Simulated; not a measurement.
System: a (001) slab cut from TaN (P-62m), of composition Ta5N6 (not the bulk's), ended by TaN₃ planes, 22 atoms in the cell.

```yaml
crystal:
  lattice:
    - [5.19963, 0.00000, 0.00000]
    - [-2.59981, 4.50301, 0.00000]
    - [0.00000, 0.00000, 23.73108]
  atoms:
    - { symbol: Ta, position: [0.00000, 0.00000, 0.31604] }
    - { symbol: N, position: [0.00000, 0.39241, 0.31604] }
    - { symbol: N, position: [0.39241, 0.00000, 0.31604] }
    - { symbol: N, position: [0.60759, 0.60759, 0.31604] }
    - { symbol: Ta, position: [0.33333, 0.66667, 0.37736] }
    - { symbol: Ta, position: [0.66667, 0.33333, 0.37736] }
    - { symbol: Ta, position: [0.00000, 0.00000, 0.43868] }
    - { symbol: N, position: [0.00000, 0.39241, 0.43868] }
    - { symbol: N, position: [0.39241, 0.00000, 0.43868] }
    - { symbol: N, position: [0.60759, 0.60759, 0.43868] }
    - { symbol: Ta, position: [0.33333, 0.66667, 0.50000] }
    - { symbol: Ta, position: [0.66667, 0.33333, 0.50000] }
    - { symbol: Ta, position: [0.00000, 0.00000, 0.56132] }
    - { symbol: N, position: [0.00000, 0.39241, 0.56132] }
    - { symbol: N, position: [0.39241, 0.00000, 0.56132] }
    - { symbol: N, position: [0.60759, 0.60759, 0.56132] }
    - { symbol: Ta, position: [0.33333, 0.66667, 0.62264] }
    - { symbol: Ta, position: [0.66667, 0.33333, 0.62264] }
    - { symbol: Ta, position: [0.00000, 0.00000, 0.68396] }
    - { symbol: N, position: [0.00000, 0.39241, 0.68396] }
    - { symbol: N, position: [0.39241, 0.00000, 0.68396] }
    - { symbol: N, position: [0.60759, 0.60759, 0.68396] }
```

Computed with an electronic-structure code: DFT r2SCAN, scalar-relativistic, plane waves, PAW, no spin polarisation, 9×9×1 k mesh, 500 eV cutoff.

What does the potential across the slab give for the work function?

The work function is 5.34 eV, the same on both faces. The two vacuum levels agree, so the slab has no net dipole along its normal. The outermost atoms are 8.7 Å apart, which leaves 15.0 Å of vacuum in a cell 23.7 Å high.

The atoms aren't at rest in this cell (largest force 5.5 eV/Å), so the relaxed material can differ. Spin-orbit coupling is left out, which matters for Ta.

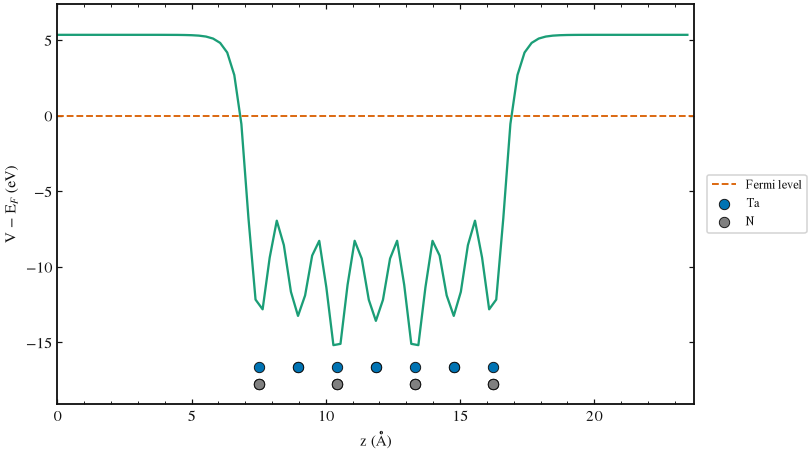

Plane-averaged electrostatic potential energy of an electron across the slab; circles at the bottom mark the heights of the atoms.

Time and hardware: the r2SCAN single point behind this (22 atoms in its input) needed 36 s of wall time on 2 threads of AMD EPYC 9R45 (Zen 5), with a peak memory of 2.3 GiB. Launch command: `dft run input.yaml --threads 2 --pin off --max-ram 5120MiB --backend cpu --events-out ev --progress --plain --runs-dir out`. The host was shared, and the program was a development build.
